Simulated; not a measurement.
The input:

```
crystal:
  lattice:
    - [1.6212440952, -6.4351036649, 0.0]
    - [1.6212440952, 6.4351036649, 0.0]
    - [0.0, 0.0, 4.0206888909]
  atoms:
    - { symbol: Sc, position: [0.324184163, 0.675815837, 0.7488344172] }
    - { symbol: Sc, position: [0.675815837, 0.324184163, 0.2488344172] }
    - { symbol: H, position: [0.9839721377, 0.0160278623, 0.5683700437] }
    - { symbol: H, position: [0.0160278623, 0.9839721377, 0.0683700437] }
    - { symbol: O, position: [0.7148878964, 0.2851121036, 0.748124531] }
    - { symbol: O, position: [0.2851121036, 0.7148878964, 0.248124531] }
    - { symbol: O, position: [0.9303730726, 0.0696269274, 0.7452720182] }
    - { symbol: O, position: [0.0696269274, 0.9303730726, 0.2452720182] }
kpoints:
  mp_grid: { grid: [6, 6, 4] }
  band_path:
    path:
      - [0.0, 0.0, 0.0]
      - [-0.5, 0.5, 0.0]
      - [-0.2658681292, 0.7341318708, 0.0]
      - [0.2658681292, 0.2658681292, 0.0]
      - [0.0, 0.0, 0.5]
      - [0.2658681292, 0.2658681292, 0.5]
      - [-0.2658681292, 0.7341318708, 0.5]
      - [-0.5, 0.5, 0.5]
      - [0.0, 0.5, 0.0]
    npoints: 1
hamiltonian:
  xc: pbe0
scf:
  occupations: { method: fixed }
  n_extra_bands: 6
output:
  forces: true
  stress: true
  eigenvalues: true
```

Launched with:
```bash
dft run input.yaml --threads 4 --pin off --max-ram 5529MiB --backend cpu --events-out ev --progress --plain --runs-dir out
```

What does the calculation give for the electronic structure?

There is a gap; over the k points computed it is 7.08 eV (direct among those points). The upper group of valence states starts about 3.8 eV under the valence-band top (which lies at −3.5 eV on this axis), with a gap beneath it; it holds about 20 electrons a cell.

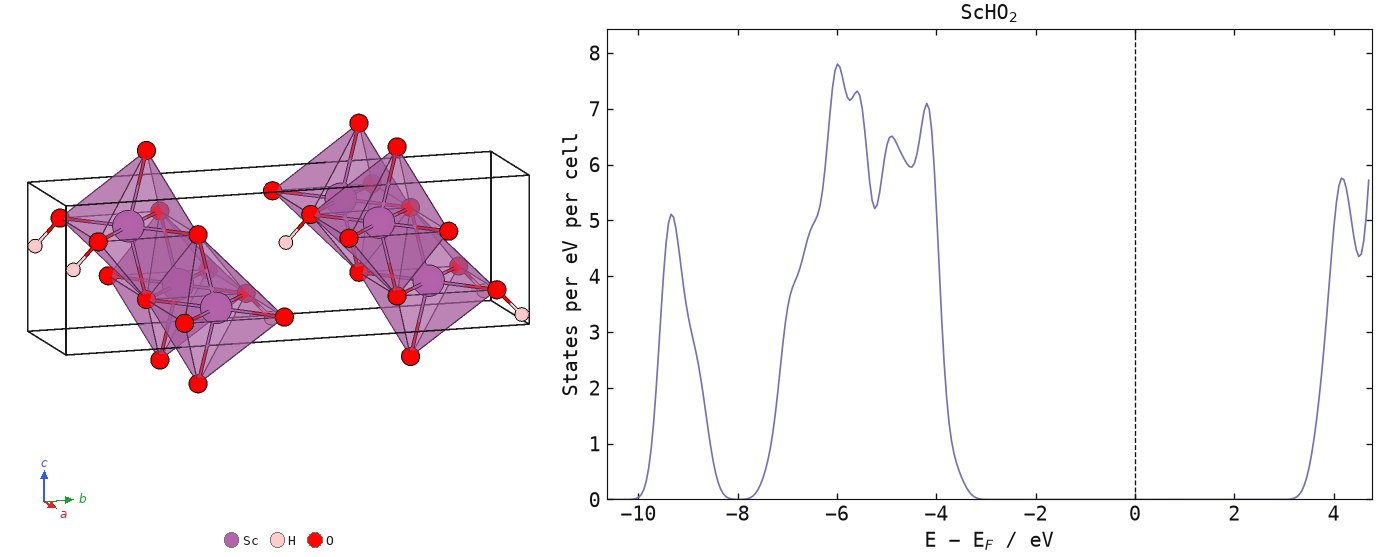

Density of states, beside the structure. Energies are counted from the Fermi level, put mid-gap where there is a gap. The curve is built from the levels of the k mesh with Gaussians 0.4 eV wide, which also blur the band edges.

The PBE0 single point behind this (8 atoms in its input) took 1.8 min of wall time on 4 threads of AMD EPYC 9R45 (Zen 5), with a peak memory of 3.2 GiB. The host was shared with other jobs. The program was a development build.
